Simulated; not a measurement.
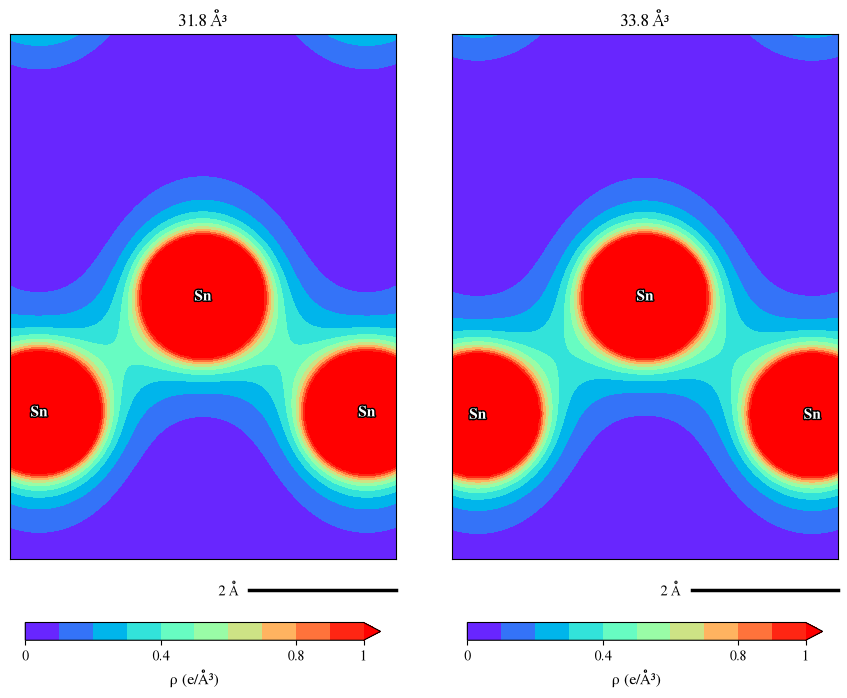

Sn. The valence electron density of cells scaled evenly to different volumes (given per atom above each panel), on the (101̄) plane of each (indices in the axes of the cell below), at one length scale and on one colour scale.

These are results of an electronic-structure code, Kohn-Sham DFT of a periodic cell, HSE06, built-in PAW, not measurements.

Core electrons are frozen (PAW), and the valence fields are smoothed inside the atomic spheres.

The largest cell:

```
Sn
1.0
     0.00000    3.23334    3.23334
     3.23334    0.00000    3.23334
     3.23334    3.23334    0.00000
Sn
2
Direct
  0.75000 0.75000 0.75000
  0.50000 0.50000 0.50000
```

| volume (Å³/atom) | Sn–Sn contact in the plane (Å) | ρ at its midpoint (e/Å³) | pressure (GPa) | 
| --- | --- | --- | --- |
| 31.77 | 2.743 | 0.417 | 5.8 | 
| 32.45 | 2.762 | ? | ? | 
| 33.80 | 2.800 | 0.385 | 2.4 | 

### What values belong in the row with question marks?

Over the known rows ln ρ falls by 1.40 per Å of Sn–Sn distance (the line through the two), which gives 0.406 e/Å³ at 2.762 Å; the calculation gives 0.407 e/Å³. For the pressure, a straight line in volume between the neighbouring rows gives 4.7 GPa; the calculation gives 4.4.

Timing: 3 timed runs behind this (HSE06 single point; inputs of 2 atoms) took 11 s of wall time each, on one NVIDIA H100 GPU, with 2 threads of AMD EPYC 7R13 (Zen 3). The hosts were shared, and the program was a development build.
